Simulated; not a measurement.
**Band-structure calculation of AlHO$_{2}$**

System: AlHO$_{2}$ (Pnnm, 8 atoms in the cell).
Method: DFT, PBE, plane waves, PAW, no spin polarisation.

The structure derives from a Materials Project entry. The geometry comes from this level: r2SCAN. Figures and captions count atoms from 1; the log counts them from 0 in places.

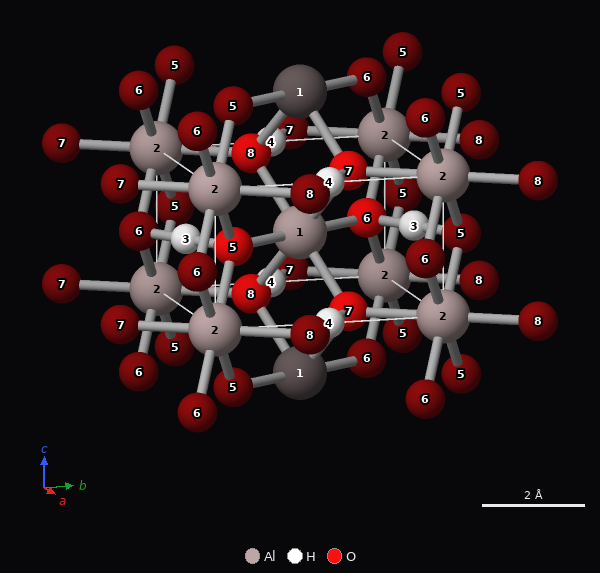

The structure (ball-and-stick view of the cell of the calculation, seen slightly off an axis; neighbours outside the cell are drawn fainter; atoms are numbered from 1 in the order of the input). An atom can appear more than once, as a periodic image. Near neighbours in the periodic cell (some may lie outside the picture): Al has 6 O at 1.91 to 1.93 Å; H has 2 O at 1.20 Å; O has 3 Al at 1.91 to 1.93 Å and 1 H at 1.20 Å.

**Results in brief**

- outcome: converged
- space group (tolerance 0.01 Å): Pnnm (58)
- electrons treated: 32
- free energy: −3384.4270 eV
- Fermi energy: 10.285 eV
- gap on the k-point mesh: 6.29 eV
- pressure: 7.39 GPa
- largest force (length of the vector): 0.052 eV/Å
- hardware: 4 threads of AMD EPYC (Zen 3), 189 GiB of memory available, shared host
- wall time: 5.9 s (CPU time 21 s)
- peak memory: 0.42 GiB

The cell is under a pressure of 7.4 GPa at this level, so it is not at its volume of zero pressure.

**Input file**
```yaml
crystal:
  lattice:
    - [4.1482502174, 0.0, 0.0]
    - [0.0, 4.6834045445, 0.0]
    - [0.0, 0.0, 2.8319158045]
  atoms:
    - { symbol: Al, position: [0.5, 0.5, 0.5] }
    - { symbol: Al, position: [0.0, 0.0, 0.0] }
    - { symbol: H, position: [0.5, 0.0, 0.5] }
    - { symbol: H, position: [0.0, 0.5, 0.0] }
    - { symbol: O, position: [0.7389440533, 0.1458330213, 0.5] }
    - { symbol: O, position: [0.2610559467, 0.8541669787, 0.5] }
    - { symbol: O, position: [0.7610559467, 0.6458330213, 0.0] }
    - { symbol: O, position: [0.2389440533, 0.3541669787, 0.0] }
kpoints:
  mp_grid: { grid: [6, 6, 10] }
  band_path:
    path:
      - [[0.0, 0.0, 0.0], [0.5, 0.0, 0.0], [0.5, 0.5, 0.0], [0.0, 0.5, 0.0], [0.0, 0.0, 0.0], [0.0, 0.0, 0.5], [0.5, 0.0, 0.5], [0.5, 0.5, 0.5], [0.0, 0.5, 0.5], [0.0, 0.0, 0.5]]
      - [[0.5, 0.0, 0.0], [0.5, 0.0, 0.5]]
      - [[0.0, 0.5, 0.0], [0.0, 0.5, 0.5]]
      - [[0.5, 0.5, 0.0], [0.5, 0.5, 0.5]]
    npoints: 10
hamiltonian:
  xc: pbe
scf:
  occupations: { method: fermi_dirac, width: 0.02 }
  n_extra_bands: 6
output:
  forces: true
  stress: true
  eigenvalues: true
  write_density: true
  write_potential: true
  elf: true
  volumetric_format: npy
```

Launched with:
```bash
dft run input.yaml --threads 4 --pin off --max-ram 5529MiB --backend cpu --events-out ev --progress --plain --runs-dir out
```

**What the program printed**
```
scf.n_extra_bands = 6 over 16 filled bands (N_el = 32.0): the run solves 22 bands
Engine: dft, x86_64-unknown-linux-gnu
Pseudopotentials: kind: paw
Pseudopotential: Al, paw, valence charge 3, recommended cutoff 420 eV (normal), Al.paw
Pseudopotential: H, paw, valence charge 1, recommended cutoff 420 eV (normal), H.paw
Pseudopotential: O, paw, valence charge 6, recommended cutoff 420 eV (normal), O.paw
Functional definition: PBE
  parameter kappa = 0.804
  parameter beta = 0.06672455060314922
  exchange = pbe_x(kappa = kappa, mu = beta*pi^2/3)
  correlation = pbe_c(beta = beta)
Crystal: 8 atoms, lattice volume = 55.018 Å³
Basis set: ecut = 420 eV, 1103 PW (Γ), exchange–correlation on 60×64×40 points (8 copies of the dense FFT grid, shifted against one another)
Bands: 22, of which v1, the nominal top of the filled ones, is band 16 counted from 1 (15 counted from 0)
Symmetry: 8 space group operations
Space group: Pnnm (ITA 58), of the structure as read, at distance tolerance 3.8e-5 Å
k-points: 96 of 360
Non-local potential: Al, projectors of the file, l = 0: 2, l = 1: 2, l = 2: 1
Non-local potential: H, projectors of the file, l = 0: 2, l = 1: 1
Non-local potential: O, projectors of the file, l = 0: 2, l = 1: 2, l = 2: 1
PAW form: soft (Blöchl's): semilocal exchange-correlation on the pseudo side does not see the compensation charge
PAW one-centre angular grid: Al, 110 points (default); XC on 64 Gauss nodes
PAW one-centre angular grid: H, 110 points (default); XC on 64 Gauss nodes
PAW one-centre angular grid: O, 110 points (default); XC on 64 Gauss nodes
Initial density: superposition of atomic densities (neutral atoms: chi_scale 0, normalization atom), corrected by the library's trained network
Initial wavefunctions: pseudopotential atomic-orbital guess
Functional: x = pbe(κ = 0.804, μ = 0.2195149727645171), c = pbe(β = 0.06672455060314922)
SCF iter   1: F=—  HF=-3384.426066 eV  |F-HF|=—  |Δ(HF+E_count)|=         —  Δρ=3.83e-3  dr2=2.29e-3  ethr=1.77e-3  ⟨swp⟩=6.2  Hψ=11128  notcnv=0
preconditioner: auto → none  [insulator: Δε(μ)=6.269 eV  Ē_g=17.976 eV  σ=0.020 eV  W_gap=1.00  n_scr=10 (ndim 8)  ℏωp=28.3 eV  f_vac=0.000  D(μ)=0.00/eV (n_scr^D=0)  ε∞_Penn≈3.5]
SCF iter   2: F=—  HF=-3384.426715 eV  |F-HF|=—  |Δ(HF+E_count)|=   6.49e-4  Δρ=1.77e-3  dr2=4.00e-4  ethr=7.17e-6  ⟨swp⟩=2.2  Hψ=4641  notcnv=0  defer=110
SCF iter   3: F=—  HF=-3384.426974 eV  |F-HF|=—  |Δ(HF+E_count)|=   2.59e-4  Δρ=2.61e-4  dr2=1.93e-5  ethr=1.25e-6  ⟨swp⟩=2.3  Hψ=3502  notcnv=0  defer=110
SCF iter   4: F=—  HF=-3384.427010 eV  |F-HF|=—  |Δ(HF+E_count)|=   3.61e-5  Δρ=8.82e-5  dr2=2.12e-6  ethr=6.02e-8  ⟨swp⟩=2.0  Hψ=3319  notcnv=0  defer=110
iter 5 did not close the SCF: its close was put off for the readings that it lacked (scf_convergence_deferred on its scf_iter line)
SCF iter   5: F=-3384.427011 eV  HF=-3384.427010 eV  |F-HF|=2.30e-7  |Δ(HF+E_count)|=   3.14e-7  Δρ=2.39e-5  dr2=7.89e-8  ethr=6.63e-9  ⟨swp⟩=2.0  Hψ=3089  notcnv=0  defer=110
SCF iter   6: F=-3384.427011 eV  HF=-3384.427011 eV  |F-HF|=4.96e-9  |Δ(HF+E_count)|=   2.49e-7  Δρ=3.15e-6  dr2=1.50e-9  ethr=2.46e-10  ⟨swp⟩=9.1  Hψ=13554  notcnv=0
SCF 1 converged in 6 iterations: F = -3384.427011 eV  dr2 = 1.50e-9
  greatest PAW one-centre occupation: 0.860 electrons in one spin orbital (limit 2), on the O atom at site 7 (counted from 0), in its partial waves of l = 0
```

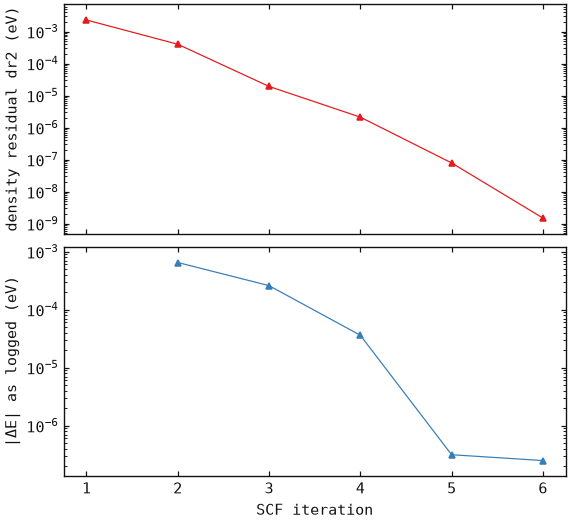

Convergence of the self-consistent field: density residual dr2 and size of the energy change against the SCF iteration. The residual falls at every step.

```
NSCF: frozen V_eff on 124 k-points
SCF converged after 6 iterations
Free energy (F): -3384.427011 eV
Harris-Foulkes:  -3384.427011 eV  (|F-HF|=4.96e-9)
Internal energy: -3384.427011 eV  (E = F + TS)
E sigma→0 (E₀):  -3384.427011 eV
Fermi energy:    10.284972 eV
--- Per-component energies (eV) ---
  E_band       = 9.861910
  E_kinetic    = 797.060491
  E_local      = -1339.806422  (includes V_loc(G=0)·N_el)
  E_nonlocal   = 213.207599
  E_hartree    = 480.390476
  E_xc         = -399.271978
  E_vxc        = -467.073269  (∫ρ·V_xc dr)
  E_paw        = -1570.512992  (= ΣΔE_a)
  E_vpaw       = -154.315553  (= ΣTr[D̂ρ^β])
  E_aug_tail   = 0.008412  (compensation charges beyond the density's cutoff)
  E_ewald      = -1565.502597
  E_smearing   = -0.000000  (= −TS)
  E_closure    = -0.000000  (closes the sum)
  Σ components = -3384.427011   (vs F -3384.427011, Δ=0.00e0)
--- Forces (eV/Å), atoms counted from 1 ---
  atom   1  Al    -0.00000000    -0.00000000     0.00000000
  atom   2  Al     0.00000000     0.00000000     0.00000000
  atom   3  H     -0.00000000    -0.00000000     0.00000000
  atom   4  H      0.00000000     0.00000000     0.00000000
  atom   5  O      0.01357767     0.05052638     0.00000000
  atom   6  O     -0.01357767    -0.05052638     0.00000000
  atom   7  O     -0.01357767     0.05052638     0.00000000
  atom   8  O      0.01357767    -0.05052638     0.00000000
  max |Σ_I F_I| component: 6.94e-18 eV/Å
--- Stress (GPa, compression-positive) ---
        7.714280       0.000000       0.000000
        0.000000       7.332954       0.000000
        0.000000       0.000000       7.116952
  P = ⅓ Tr σ = 7.3881 GPa (73.881 kbar)
--- Band table (eV; the first three rows and the last of 96) ---
  k-point 0: bands = ["-12.8029", "-10.4376", "-9.7550", "-9.6173", "-0.7241", "1.1601", "2.0953", "2.4152", "3.9590", "4.4323", "5.3330", "6.0474", "6.1404", "6.5093", "7.0735", "7.1384", "13.4281", "16.2491", "16.5048", "18.0873", "19.4485", "20.8462"]
  k-point 1: bands = ["-12.7125", "-10.4380", "-9.7125", "-9.5806", "-0.6233", "1.2243", "2.0722", "2.4968", "4.0190", "4.1411", "5.1742", "5.7419", "5.8714", "6.1471", "7.0051", "7.0842", "13.8769", "16.7851", "16.8828", "18.4557", "19.2736", "20.7668"]
  k-point 2: bands = ["-12.4526", "-10.4594", "-9.5974", "-9.4829", "-0.3340", "1.3692", "1.9844", "2.7193", "3.5545", "4.1459", "4.5207", "5.0796", "5.2472", "5.5491", "6.7711", "6.9192", "14.9140", "17.8245", "18.0141", "18.7943", "19.3065", "20.5262"]
  k-point 95: bands = ["-10.6305", "-10.6305", "-9.8278", "-9.8278", "0.5341", "0.5341", "0.7253", "0.7253", "4.2138", "4.2138", "5.0611", "5.0611", "5.1898", "5.1898", "6.1844", "6.1844", "16.9570", "16.9570", "17.6587", "17.6587", "19.5981", "19.5981"]
```

**File v_z.tsv**
```
# z_ang	v_es[eV]	v_tot[eV]
# format = dft-planar-average/11
# xc	pbe
# density_cutoff_ev	1680
# datasets	Al=:simpson_from_first_knot:soft	H=:simpson_from_first_knot:soft	O=:simpson_from_first_knot:soft
# lattice	4.148250217	0.000000000	0.000000000
# lattice	0.000000000	4.683404545	0.000000000
# lattice	0.000000000	0.000000000	2.831915804
# sites	8
# site	13	2.074125109	2.341702272	1.415957902
# site	13	0.000000000	0.000000000	0.000000000
# site	1	2.074125109	0.000000000	1.415957902
# site	1	0.000000000	2.341702272	0.000000000
# site	8	3.065324830	0.682995035	1.415957902
# site	8	1.082925388	4.000409510	1.415957902
# site	8	3.157050496	3.024697307	0.000000000
# site	8	0.991199721	1.658707238	0.000000000
0.000000	6.772427e-1	-1.137003e1
0.141596	1.226737e0	-1.065361e1
0.283192	2.624280e0	-8.978043e0
0.424787	4.243536e0	-7.000467e0
0.566383	5.763586e0	-5.062766e0
0.707979	6.611470e0	-4.044454e0
0.849575	5.763586e0	-5.062766e0
0.991171	4.243536e0	-7.000467e0
1.132766	2.624280e0	-8.978043e0
1.274362	1.226737e0	-1.065361e1
1.415958	6.772427e-1	-1.137003e1
1.557554	1.226737e0	-1.065361e1
1.699149	2.624280e0	-8.978043e0
1.840745	4.243536e0	-7.000467e0
1.982341	5.763586e0	-5.062766e0
2.123937	6.611470e0	-4.044454e0
2.265533	5.763586e0	-5.062766e0
2.407128	4.243536e0	-7.000467e0
2.548724	2.624280e0	-8.978043e0
2.690320	1.226737e0	-1.065361e1
```

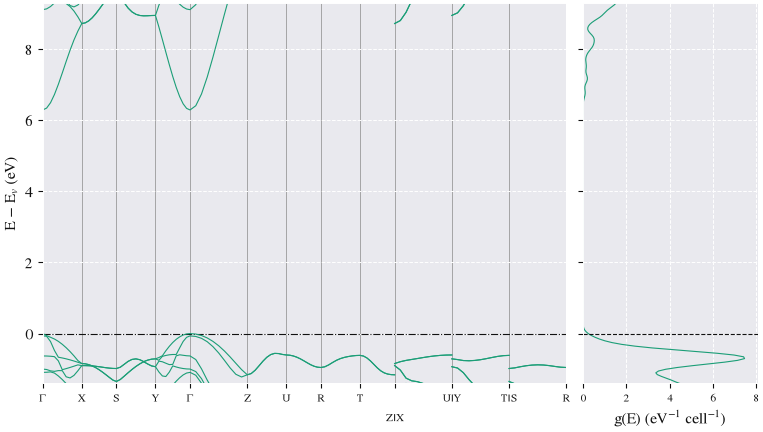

Band structure along Γ–X–S–Y–Γ–Z–U–R–T–Z|X–U|Y–T|S–R and density of states (the curve is built from the levels of the k mesh with Gaussians 0.3 eV wide, which also blur the band edges), with energies from the valence-band top. There is a gap of 6.29 eV on this path, direct, at Γ.

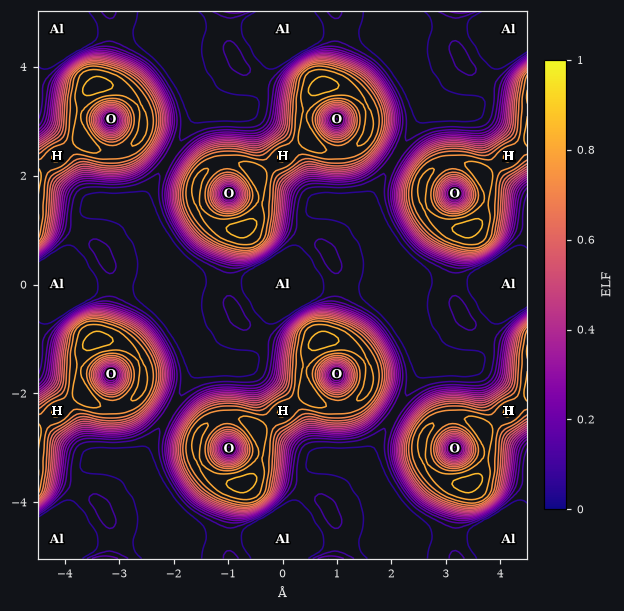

Electron localisation function on the (001) plane of the conventional cell. O–H (1.20 Å): the ELF peaks at about 0.85 between the atoms. Al–O (1.93 Å): the ELF is about 0.80 at the midpoint. The fields are those of the smooth PAW valence density.

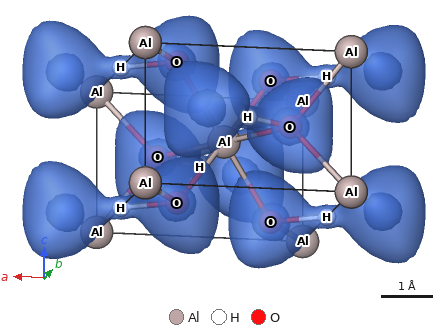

Isosurface of the ELF at 0.7 (blue), seen at an oblique angle. Only the valence region is drawn (cores and ρ < 0.01 e/Å³ removed). Sticks mark near contacts. The outline is the cell set on symmetry axes. Along the contacts the grid gives the following. O–H (1.20 Å): the ELF peaks at about 0.85 between the atoms. Al–O (1.91 Å): the ELF is about 0.80 at the midpoint.

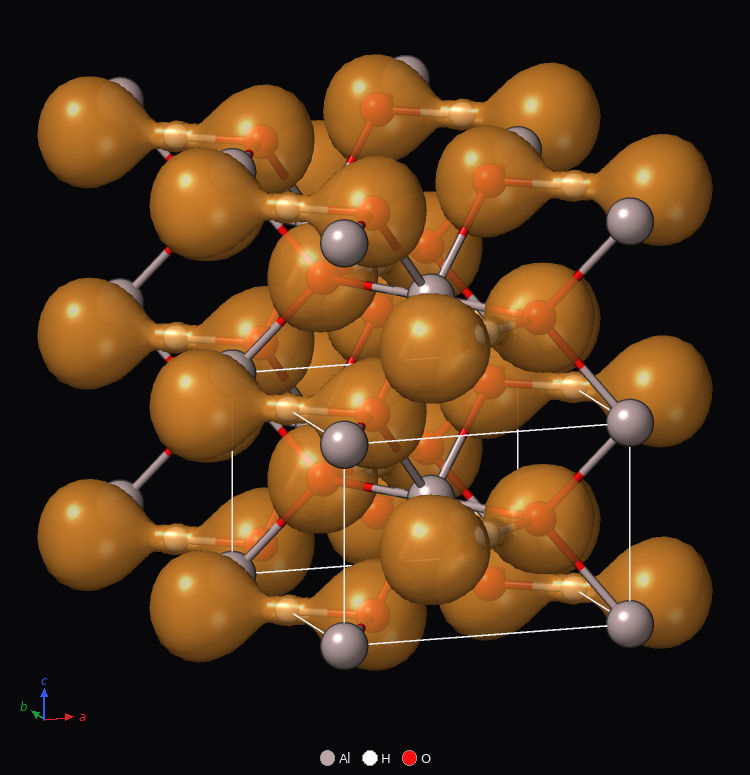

Isosurface of the valence charge density (pseudo) at 1 e/Å³ (orange), seen slightly off an axis. Sticks mark near contacts. The outline is the cell set on symmetry axes. At this value the density breaks into separate islands; it holds about 60 % of the electrons treated as valence. It is pinched off along the Al–O (1.91 Å) contacts. On the grid the lowest density along these lines, outside the cores, is 1.2 e/Å³ (O–H, 1.20 Å) and 0.47 e/Å³ (Al–O, 1.91 Å).
